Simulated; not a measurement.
# Run report: LiSn4S8, nudged elastic band (part 1 of 2)

System: LiSn4S8 (defect cell, 13 atoms in the cell).
Method: DFT PBE, scalar-relativistic, plane waves, PAW, no spin polarisation.

The structure derives from a Materials Project entry. It belongs to a series of runs on one base structure; here: climbing-image band for the jump of Li by 3.53 A. Figures and captions count atoms from 1; the log counts them from 0 in places.

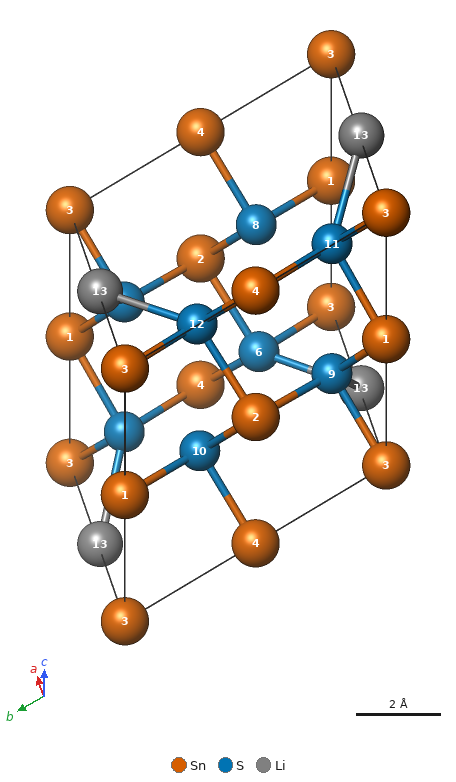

The input geometry (ball-and-stick view of the cell of the calculation, seen at an oblique angle; atoms are numbered from 1 in the order of the input). An atom can appear more than once, as a periodic image. Near neighbours in the periodic cell (some may lie outside the picture): Sn has 6 S at 2.57 to 2.65 Å; S has 1 Li at 2.75 to 2.88 Å and 3 Sn at 2.57 to 2.65 Å; S has 3 Sn at 2.59 to 2.60 Å; Li has 6 S at 2.75 to 2.88 Å.

**Input**
```yaml
crystal:
  lattice:
    - [0.0, 0.0, -6.8276762004]
    - [7.406249828, 0.0, 0.0]
    - [-3.703124914, -6.4140004978, 0.0]
  atoms:
    - { symbol: Sn, position: [0.0001770896, 0.0002789767, 0.4998441212] }
    - { symbol: Sn, position: [4.83164e-05, 0.4993628907, 0.4996087936] }
    - { symbol: Sn, position: [-4.83164e-05, 2.07509e-05, 0.0001558788] }
    - { symbol: Sn, position: [-0.0002771019, 0.4999792491, 0.0003951331] }
    - { symbol: S, position: [0.7781595776, 0.8385796034, 0.1621269905] }
    - { symbol: S, position: [0.7781931592, 0.3229844333, 0.1615671886] }
    - { symbol: S, position: [0.7779259601, 0.8383913993, 0.6762410849] }
    - { symbol: S, position: [0.7840305338, 0.3322472426, 0.6659352518] }
    - { symbol: S, position: [0.2220302754, 0.1611925317, 0.3235779191] }
    - { symbol: S, position: [0.215926407, 0.6680183986, 0.3346961013] }
    - { symbol: S, position: [0.2217914161, 0.1606769859, 0.8374529612] }
    - { symbol: S, position: [0.2217757365, 0.6769631235, 0.8381498877] }
    - { symbol: Li, position: [0.4994890226, -0.0101969899, -0.0136562126] }
basis:
  ecutwfc: 420
  xc_grid: 2
kpoints:
  mp_grid: { grid: [2, 2, 2], shift: [0.0, 0.0, 0.0] }
hamiltonian:
  xc: pbe
scf:
  occupations: { method: gaussian, width: 0.02 }
output:
  forces: true
neb:
  images: 5
  f_tol: 0.05
  max_iterations: 70
  order_check: false
  final_atoms:
    - { symbol: Sn, position: [0.0002771019, 2.07509e-05, 0.4996048669] }
    - { symbol: Sn, position: [4.83164e-05, 0.4999792491, 0.4998441212] }
    - { symbol: Sn, position: [-4.83164e-05, 0.0006371093, 0.0003912064] }
    - { symbol: Sn, position: [-0.0001770896, 0.4997210233, 0.0001558788] }
    - { symbol: S, position: [0.784073593, 0.8319816014, 0.1653038987] }
    - { symbol: S, position: [0.7779697246, 0.3388074683, 0.1764220809] }
    - { symbol: S, position: [0.7782242635, 0.8230368765, 0.6618501123] }
    - { symbol: S, position: [0.7782085839, 0.3393230141, 0.6625470388] }
    - { symbol: S, position: [0.2218068408, 0.1770155667, 0.3384328114] }
    - { symbol: S, position: [0.2218404224, 0.6614203966, 0.3378730095] }
    - { symbol: S, position: [0.2159694662, 0.1677527574, 0.8340647482] }
    - { symbol: S, position: [0.2220740399, 0.6616086007, 0.8237589151] }
    - { symbol: Li, position: [0.5005109774, -0.4898030101, -0.4863437874] }
```

Launched with:
```bash
dft run input.yaml --threads 4 --pin off --max-ram 10240MiB --backend cpu --events-out ev --progress --plain --runs-dir out
```

**What the program printed**
```
Warning: neb: disabling space-group detection — the band's intermediate images generally break the endpoint symmetry, so no spatial operation reduces the k-mesh or symmetrises the density, except that a semilocal band can use its path's symmetry ahead of convergence; time reversal is kept, so that k and −k are solved as one point where they differ and the mesh holds both, and exact exchange and, on two spinor components, a DFT+U term hold to it where the run has them: on two components no moment then forms, and a state that bears one, which a typed moment (crystal.atoms[].spin; refused beside efield: under a hybrid functional) reaches, can lie lower, under hf by electronvolts; crystal.symmetry.detect: false (a key that needs symmetry detection or time reversal refuses this as the deck is read) with time_reversal: false beside it drops time reversal too
Engine: dft, aarch64-unknown-linux-gnu
Pseudopotentials: kind: paw
Pseudopotential: Sn, paw, valence charge 14, recommended cutoff 420 eV (normal), Sn.paw
Pseudopotential: S, paw, valence charge 6, recommended cutoff 420 eV (normal), S.paw
Pseudopotential: Li, paw, valence charge 3, recommended cutoff 420 eV (normal), Li.paw
Functional definition: PBE
  parameter kappa = 0.804
  parameter beta = 0.06672455060314922
  exchange = pbe_x(kappa = kappa, mu = beta*pi^2/3)
  correlation = pbe_c(beta = beta)
parallel-image band execution: 4 concurrent image workers
NEB image 0
Crystal: 13 atoms, lattice volume = 324.340 Å³
Basis set: ecut = 420 eV, 6347 PW (Γ), exchange–correlation on 96×100×100 points (8 copies of the dense FFT grid, shifted against one another)
Bands: 67, of which v1, the nominal top of the filled ones, is band 54 counted from 1 (53 counted from 0)
Symmetry: 1 space group operations
k-points: 8
Non-local potential: Sn, projectors of the file, l = 0: 2, l = 1: 2, l = 2: 2, l = 3: 2
Non-local potential: S, projectors of the file, l = 0: 2, l = 1: 2, l = 2: 2
Non-local potential: Li, projectors of the file, l = 0: 3, l = 1: 2, l = 2: 1
PAW form: soft (Blöchl's): semilocal exchange-correlation on the pseudo side does not see the compensation charge
PAW one-centre angular grid: Sn, 590 points (default); XC on 64 Gauss nodes
PAW one-centre angular grid: S, 110 points (default); XC on 64 Gauss nodes
PAW one-centre angular grid: Li, 110 points (default); XC on 64 Gauss nodes
Initial density: superposition of atomic densities (neutral atoms: chi_scale 0, normalization atom), corrected by the library's trained network
Initial wavefunctions: pseudopotential atomic-orbital guess
Functional: x = pbe(κ = 0.804, μ = 0.2195149727645171), c = pbe(β = 0.06672455060314922)
SCF iter   1: F=—  HF=-31524.078262 eV  |F-HF|=—  |Δ(HF+E_count)|=         —  Δρ=3.12e-3  dr2=4.06e-2  ethr=1.77e-3  ⟨swp⟩=7.8  Hψ=2354  notcnv=0  defer=1
preconditioner: auto → Resta (q_TF=auto, 2.268 Å⁻¹)  ε∞=2.9  [insulator: Δε(μ)=0.129 eV  Ē_g=15.403 eV  σ=0.020 eV  W_gap=1.00  n_scr=70 (ndim 8)  ℏωp=21.1 eV  f_vac=0.114  D(μ)=0.00/eV (n_scr^D=0)  ε∞_Penn≈2.9]
SCF iter   2: F=—  HF=-31524.064698 eV  |F-HF|=—  |Δ(HF+E_count)|=   1.36e-2  Δρ=1.73e-3  dr2=1.11e-2  ethr=3.79e-5  ⟨swp⟩=3.0  Hψ=887  notcnv=0  defer=72
SCF iter   3: F=—  HF=-31524.062357 eV  |F-HF|=—  |Δ(HF+E_count)|=   2.34e-3  Δρ=3.80e-4  dr2=8.74e-4  ethr=1.04e-5  ⟨swp⟩=2.0  Hψ=752  notcnv=0  defer=72
SCF iter   4: F=—  HF=-31524.062203 eV  |F-HF|=—  |Δ(HF+E_count)|=   1.54e-4  Δρ=1.53e-4  dr2=1.46e-4  ethr=8.16e-7  ⟨swp⟩=2.0  Hψ=812  notcnv=0  defer=72
SCF iter   5: F=—  HF=-31524.062234 eV  |F-HF|=—  |Δ(HF+E_count)|=   3.11e-5  Δρ=8.13e-5  dr2=4.91e-5  ethr=1.37e-7  ⟨swp⟩=2.0  Hψ=842  notcnv=0  defer=72
SCF iter   6: F=—  HF=-31524.062036 eV  |F-HF|=—  |Δ(HF+E_count)|=   1.98e-4  Δρ=2.45e-5  dr2=3.26e-6  ethr=4.59e-8  ⟨swp⟩=2.0  Hψ=620  notcnv=0  defer=72
SCF iter   7: F=—  HF=-31524.062039 eV  |F-HF|=—  |Δ(HF+E_count)|=   2.84e-6  Δρ=9.64e-6  dr2=7.25e-7  ethr=3.05e-9  ⟨swp⟩=2.0  Hψ=685  notcnv=0  defer=72
SCF iter   8: F=-31524.062039 eV  HF=-31524.062039 eV  |F-HF|=5.43e-8  |Δ(HF+E_count)|=   2.77e-7  Δρ=3.39e-6  dr2=5.99e-8  ethr=9.35e-11  ⟨swp⟩=3.1  Hψ=2047  notcnv=0
SCF 1 converged in 8 iterations: F = -31524.062039 eV  dr2 = 5.99e-8
  greatest PAW one-centre occupation: 1.000 electrons in one spin orbital (limit 2), on the Li atom at site 12 (counted from 0), in its partial waves of l = 0
NSCF: frozen V_eff on 8 k-points
NEB image 6
SCF iter   1: F=—  HF=-31524.078289 eV  |F-HF|=—  |Δ(HF+E_count)|=         —  Δρ=3.12e-3  dr2=4.06e-2  ethr=1.77e-3  ⟨swp⟩=7.9  Hψ=2364  notcnv=0  defer=1
SCF iter   2: F=—  HF=-31524.064712 eV  |F-HF|=—  |Δ(HF+E_count)|=   1.36e-2  Δρ=1.73e-3  dr2=1.11e-2  ethr=3.79e-5  ⟨swp⟩=3.1  Hψ=918  notcnv=0  defer=72
SCF iter   3: F=—  HF=-31524.062367 eV  |F-HF|=—  |Δ(HF+E_count)|=   2.35e-3  Δρ=3.88e-4  dr2=9.29e-4  ethr=1.04e-5  ⟨swp⟩=2.0  Hψ=752  notcnv=0  defer=72
SCF iter   4: F=—  HF=-31524.062202 eV  |F-HF|=—  |Δ(HF+E_count)|=   1.65e-4  Δρ=1.56e-4  dr2=1.51e-4  ethr=8.68e-7  ⟨swp⟩=2.0  Hψ=812  notcnv=0  defer=72
SCF iter   5: F=—  HF=-31524.062232 eV  |F-HF|=—  |Δ(HF+E_count)|=   2.98e-5  Δρ=8.16e-5  dr2=4.93e-5  ethr=1.41e-7  ⟨swp⟩=2.0  Hψ=842  notcnv=0  defer=72
SCF iter   6: F=—  HF=-31524.062036 eV  |F-HF|=—  |Δ(HF+E_count)|=   1.96e-4  Δρ=2.50e-5  dr2=3.42e-6  ethr=4.61e-8  ⟨swp⟩=2.0  Hψ=618  notcnv=0  defer=72
SCF iter   7: F=—  HF=-31524.062039 eV  |F-HF|=—  |Δ(HF+E_count)|=   2.84e-6  Δρ=9.80e-6  dr2=7.48e-7  ethr=3.20e-9  ⟨swp⟩=2.0  Hψ=680  notcnv=0  defer=72
SCF iter   8: F=-31524.062039 eV  HF=-31524.062039 eV  |F-HF|=5.29e-8  |Δ(HF+E_count)|=   2.99e-7  Δρ=3.47e-6  dr2=6.41e-8  ethr=9.35e-11  ⟨swp⟩=3.2  Hψ=2051  notcnv=0
SCF 2 converged in 8 iterations: F = -31524.062039 eV  dr2 = 6.41e-8
[... from here on the iterations of each SCF are left out, up to the last one ...]
NSCF: frozen V_eff on 8 k-points
NEB end point (image 0): max|allowed force component| = 1.406e-2 eV/Å (the criterion of neb.relax_end_points is 1.000e-2)
NEB end point (image 6): max|allowed force component| = 1.406e-2 eV/Å (the criterion of neb.relax_end_points is 1.000e-2)
NEB image 1
preconditioner: auto → Resta (q_TF=auto, 2.268 Å⁻¹)  ε∞=2.9  [insulator: Δε(μ)=0.087 eV  Ē_g=15.400 eV  σ=0.020 eV  W_gap=1.00  n_scr=70 (ndim 8)  ℏωp=21.1 eV  f_vac=0.117  D(μ)=0.13/eV (n_scr^D=0)  ε∞_Penn≈2.9]
preconditioner: auto → LDOS  [insulator: Δε(μ)=0.055 eV  Ē_g=15.398 eV  σ=0.020 eV  W_gap=0.95  n_scr=70 (ndim 8)  ℏωp=21.1 eV  f_vac=0.117  D(μ)=2.10/eV (n_scr^D=8)  ε∞_Penn≈2.9  β→1.0]
SCF 3 converged in 8 iterations: F = -31524.033198 eV  dr2 = 6.41e-8
NEB image 2
preconditioner: auto → Resta (q_TF=auto, 2.268 Å⁻¹)  ε∞=2.9  [insulator: Δε(μ)=0.084 eV  Ē_g=15.400 eV  σ=0.020 eV  W_gap=1.00  n_scr=70 (ndim 8)  ℏωp=21.1 eV  f_vac=0.122  D(μ)=0.18/eV (n_scr^D=0)  ε∞_Penn≈2.9]
preconditioner: auto → LDOS  [insulator: Δε(μ)=0.040 eV  Ē_g=15.397 eV  σ=0.020 eV  W_gap=0.84  n_scr=70 (ndim 8)  ℏωp=21.1 eV  f_vac=0.122  D(μ)=5.15/eV (n_scr^D=20)  ε∞_Penn≈2.9  β→1.0]
SCF 4 converged in 9 iterations: F = -31523.884920 eV  dr2 = 8.66e-8
NEB image 3
preconditioner: auto → Resta (q_TF=auto, 2.268 Å⁻¹)  ε∞=2.9  [insulator: Δε(μ)=0.097 eV  Ē_g=15.400 eV  σ=0.020 eV  W_gap=1.00  n_scr=70 (ndim 8)  ℏωp=21.1 eV  f_vac=0.123  D(μ)=0.04/eV (n_scr^D=0)  ε∞_Penn≈2.9]
preconditioner: auto → LDOS  [insulator: Δε(μ)=0.043 eV  Ē_g=15.396 eV  σ=0.020 eV  W_gap=0.87  n_scr=70 (ndim 8)  ℏωp=21.1 eV  f_vac=0.123  D(μ)=4.48/eV (n_scr^D=20)  ε∞_Penn≈2.9  β→1.0]
SCF 5 converged in 9 iterations: F = -31523.761496 eV  dr2 = 2.15e-8
NEB image 4
preconditioner: auto → Resta (q_TF=auto, 2.268 Å⁻¹)  ε∞=2.9  [insulator: Δε(μ)=0.084 eV  Ē_g=15.400 eV  σ=0.020 eV  W_gap=1.00  n_scr=70 (ndim 8)  ℏωp=21.1 eV  f_vac=0.122  D(μ)=0.17/eV (n_scr^D=0)  ε∞_Penn≈2.9]
preconditioner: auto → LDOS  [insulator: Δε(μ)=0.040 eV  Ē_g=15.397 eV  σ=0.020 eV  W_gap=0.84  n_scr=70 (ndim 8)  ℏωp=21.1 eV  f_vac=0.122  D(μ)=5.14/eV (n_scr^D=20)  ε∞_Penn≈2.9  β→1.0]
SCF 6 converged in 9 iterations: F = -31523.884920 eV  dr2 = 8.93e-8
NEB image 5
SCF 7 converged in 8 iterations: F = -31524.033198 eV  dr2 = 6.53e-8
NEB iter   1: max|band force component| = 8.547e-1 eV/Å  barrier→ = 0.3005 eV  barrier← = 0.3005 eV  Δτ_max = 0.1338 Å  (59 SCF iters)
NEB image 1
Initial density: handed on by an earlier stage of this run
Initial wavefunctions: those handed on with the density
preconditioner: auto → Resta (q_TF=auto, 2.268 Å⁻¹)  ε∞=2.9  [insulator: Δε(μ)=0.100 eV  Ē_g=15.419 eV  σ=0.020 eV  W_gap=1.00  n_scr=70 (ndim 8)  ℏωp=21.1 eV  f_vac=0.119  D(μ)=0.03/eV (n_scr^D=0)  ε∞_Penn≈2.9]
SCF 8 converged in 8 iterations: F = -31523.961883 eV  dr2 = 2.99e-8
NEB image 2
preconditioner: auto → Resta (q_TF=auto, 2.268 Å⁻¹)  ε∞=2.9  [insulator: Δε(μ)=0.207 eV  Ē_g=15.435 eV  σ=0.020 eV  W_gap=1.00  n_scr=70 (ndim 8)  ℏωp=21.1 eV  f_vac=0.127  D(μ)=0.00/eV (n_scr^D=0)  ε∞_Penn≈2.9]
SCF 9 converged in 8 iterations: F = -31523.742157 eV  dr2 = 4.09e-8
NEB image 3
preconditioner: auto → Resta (q_TF=auto, 2.268 Å⁻¹)  ε∞=2.9  [insulator: Δε(μ)=0.265 eV  Ē_g=15.441 eV  σ=0.020 eV  W_gap=1.00  n_scr=70 (ndim 8)  ℏωp=21.1 eV  f_vac=0.129  D(μ)=0.00/eV (n_scr^D=0)  ε∞_Penn≈2.9]
SCF 10 converged in 8 iterations: F = -31523.612919 eV  dr2 = 5.68e-8
NEB image 4
SCF 11 converged in 8 iterations: F = -31523.742158 eV  dr2 = 4.09e-8
NEB image 5
SCF 12 converged in 8 iterations: F = -31523.961883 eV  dr2 = 3.08e-8
NEB iter   2: max|band force component| = 1.384e0 eV/Å  barrier→ = 0.4491 eV  barrier← = 0.4491 eV  Δτ_max = 0.0697 Å  (40 SCF iters)
[... from here on the SCF iterations and repeated set-up lines of each step are left out, up to the last step ...]
NEB image 1
SCF 13 converged in 7 iterations: F = -31524.055925 eV  dr2 = 3.26e-8
NEB image 2
SCF 14 converged in 8 iterations: F = -31523.978880 eV  dr2 = 2.49e-8
NEB image 3
SCF 15 converged in 8 iterations: F = -31523.908299 eV  dr2 = 2.42e-8
NEB image 4
SCF 16 converged in 8 iterations: F = -31523.978880 eV  dr2 = 2.48e-8
NEB image 5
SCF 17 converged in 7 iterations: F = -31524.055925 eV  dr2 = 3.25e-8
NEB iter   3: max|band force component| = 3.254e-1 eV/Å  barrier→ = 0.1537 eV  barrier← = 0.1537 eV  CI = image 3  Δτ_max = 0.0218 Å  (38 SCF iters)
NEB image 1
SCF 18 converged in 6 iterations: F = -31524.057979 eV  dr2 = 2.93e-8
NEB image 2
SCF 19 converged in 7 iterations: F = -31523.988067 eV  dr2 = 1.62e-8
NEB image 3
SCF 20 converged in 7 iterations: F = -31523.923573 eV  dr2 = 3.41e-8
NEB image 4
SCF 21 converged in 7 iterations: F = -31523.988067 eV  dr2 = 1.64e-8
NEB image 5
SCF 22 converged in 6 iterations: F = -31524.057979 eV  dr2 = 2.93e-8
NEB iter   4: max|band force component| = 9.954e-2 eV/Å  barrier→ = 0.1385 eV  barrier← = 0.1385 eV  CI = image 3  Δτ_max = 0.1364 Å  (33 SCF iters)
NEB image 1
SCF 23 converged in 8 iterations: F = -31523.860269 eV  dr2 = 6.89e-8
NEB image 2
SCF 24 converged in 7 iterations: F = -31524.000304 eV  dr2 = 1.94e-8
NEB image 3
SCF 25 converged in 6 iterations: F = -31523.926576 eV  dr2 = 9.61e-9
NEB image 4
SCF 26 converged in 7 iterations: F = -31524.000304 eV  dr2 = 1.95e-8
NEB image 5
SCF 27 converged in 8 iterations: F = -31523.860269 eV  dr2 = 6.86e-8
NEB iter   5: max|band force component| = 8.527e-1 eV/Å  barrier→ = 0.2018 eV  barrier← = 0.2018 eV  CI = image 5  Δτ_max = 0.0691 Å  (36 SCF iters)
NEB image 1
SCF 28 converged in 7 iterations: F = -31524.056106 eV  dr2 = 8.88e-8
NEB image 2
SCF 29 converged in 7 iterations: F = -31523.988010 eV  dr2 = 1.36e-8
NEB image 3
SCF 30 converged in 6 iterations: F = -31523.929570 eV  dr2 = 7.73e-8
NEB image 4
SCF 31 converged in 6 iterations: F = -31524.005521 eV  dr2 = 3.20e-8
NEB image 5
SCF 32 converged in 7 iterations: F = -31524.043834 eV  dr2 = 7.50e-8
NEB iter   6: max|band force component| = 2.640e-1 eV/Å  barrier→ = 0.1325 eV  barrier← = 0.1325 eV  CI = image 3  Δτ_max = 0.0777 Å  (33 SCF iters)
NEB image 1
SCF 33 converged in 6 iterations: F = -31524.064131 eV  dr2 = 2.14e-8
NEB image 2
SCF 34 converged in 6 iterations: F = -31523.993078 eV  dr2 = 3.07e-8
NEB image 3
SCF 35 converged in 6 iterations: F = -31523.929419 eV  dr2 = 2.62e-8
NEB image 4
SCF 36 converged in 6 iterations: F = -31523.994492 eV  dr2 = 7.84e-8
NEB image 5
SCF 37 converged in 7 iterations: F = -31524.063660 eV  dr2 = 3.02e-8
NEB iter   7: max|band force component| = 6.377e-2 eV/Å  barrier→ = 0.1326 eV  barrier← = 0.1326 eV  CI = image 3  Δτ_max = 0.0446 Å  (31 SCF iters)
NEB image 1
preconditioner: auto → Resta (q_TF=auto, 2.268 Å⁻¹)  ε∞=2.9  [insulator: Δε(μ)=0.113 eV  Ē_g=15.420 eV  σ=0.020 eV  W_gap=1.00  n_scr=70 (ndim 8)  ℏωp=21.1 eV  f_vac=0.119  D(μ)=0.01/eV (n_scr^D=0)  ε∞_Penn≈2.9]
SCF 38 converged in 6 iterations: F = -31524.065090 eV  dr2 = 2.38e-8
NEB image 2
preconditioner: auto → Resta (q_TF=auto, 2.268 Å⁻¹)  ε∞=2.9  [insulator: Δε(μ)=0.149 eV  Ē_g=15.443 eV  σ=0.020 eV  W_gap=1.00  n_scr=70 (ndim 8)  ℏωp=21.1 eV  f_vac=0.126  D(μ)=0.00/eV (n_scr^D=0)  ε∞_Penn≈2.9]
SCF 39 converged in 6 iterations: F = -31523.995419 eV  dr2 = 6.03e-8
NEB image 3
preconditioner: auto → Resta (q_TF=auto, 2.268 Å⁻¹)  ε∞=2.9  [insulator: Δε(μ)=0.158 eV  Ē_g=15.454 eV  σ=0.020 eV  W_gap=1.00  n_scr=70 (ndim 8)  ℏωp=21.1 eV  f_vac=0.127  D(μ)=0.00/eV (n_scr^D=0)  ε∞_Penn≈2.9]
SCF 40 converged in 5 iterations: F = -31523.929511 eV  dr2 = 1.89e-8
NEB image 4
SCF 41 converged in 6 iterations: F = -31523.995280 eV  dr2 = 5.65e-8
NEB image 5
iter 1 solved again at ethr=7.32e-7 eV; its pass at ethr=3.10e-3 eV (dr2=7.84e-4 eV) is discarded
SCF iter   1: F=—  HF=-31524.065214 eV  |F-HF|=—  |Δ(HF+E_count)|=         —  Δρ=4.78e-4  dr2=8.43e-4  ethr=7.32e-7  ⟨swp⟩=4.2  Hψ=2055  notcnv=0
preconditioner: auto → Resta (q_TF=auto, 2.268 Å⁻¹)  ε∞=2.9  [insulator: Δε(μ)=0.110 eV  Ē_g=15.417 eV  σ=0.020 eV  W_gap=1.00  n_scr=70 (ndim 8)  ℏωp=21.1 eV  f_vac=0.119  D(μ)=0.01/eV (n_scr^D=0)  ε∞_Penn≈2.9]
SCF iter   2: F=—  HF=-31524.065064 eV  |F-HF|=—  |Δ(HF+E_count)|=   1.50e-4  Δρ=2.30e-4  dr2=1.56e-4  ethr=7.32e-7  ⟨swp⟩=2.4  Hψ=883  notcnv=0
SCF iter   3: F=—  HF=-31524.065050 eV  |F-HF|=—  |Δ(HF+E_count)|=   1.41e-5  Δρ=5.71e-5  dr2=1.61e-5  ethr=1.46e-7  ⟨swp⟩=2.1  Hψ=708  notcnv=0
SCF iter   4: F=—  HF=-31524.064888 eV  |F-HF|=—  |Δ(HF+E_count)|=   1.62e-4  Δρ=1.75e-5  dr2=1.63e-6  ethr=1.50e-8  ⟨swp⟩=2.0  Hψ=681  notcnv=0
SCF iter   5: F=—  HF=-31524.064888 eV  |F-HF|=—  |Δ(HF+E_count)|=   1.89e-7  Δρ=6.57e-6  dr2=2.13e-7  ethr=1.52e-9  ⟨swp⟩=2.0  Hψ=721  notcnv=0
SCF iter   6: F=-31524.064888 eV  HF=-31524.064888 eV  |F-HF|=4.11e-9  |Δ(HF+E_count)|=   8.81e-8  Δρ=2.38e-6  dr2=3.13e-8  ethr=9.35e-11  ⟨swp⟩=4.9  Hψ=1783  notcnv=0
SCF 42 converged in 6 iterations: F = -31524.064888 eV  dr2 = 3.13e-8
NEB image 1
NSCF: frozen V_eff on 8 k-points
NEB image 2
NSCF: frozen V_eff on 8 k-points
NEB image 4
NSCF: frozen V_eff on 8 k-points
NEB image 5
NSCF: frozen V_eff on 8 k-points
NEB image 3
NSCF: frozen V_eff on 8 k-points
the band table was solved once a step of the walk had ended and its energy, with any forces and stress, was formed, with the checks that follow a solve (2385 applications of the Hamiltonian). They found nothing against the state; the energy, forces and stress were not computed again (output.eigenvalues in the input reference)
NEB iter   8: max|band force component| = 2.396e-2 eV/Å  barrier→ = 0.1325 eV  barrier← = 0.1325 eV  CI = image 3  Δτ_max = 0.0000 Å  (29 SCF iters)
```

Run time: a run of the PBE path search behind this (13 atoms in its input) took 2.5 min of wall time on 4 threads of Arm Neoverse V1, with a peak memory of 1.6 GiB. The host was shared with other jobs. The program was a development build.
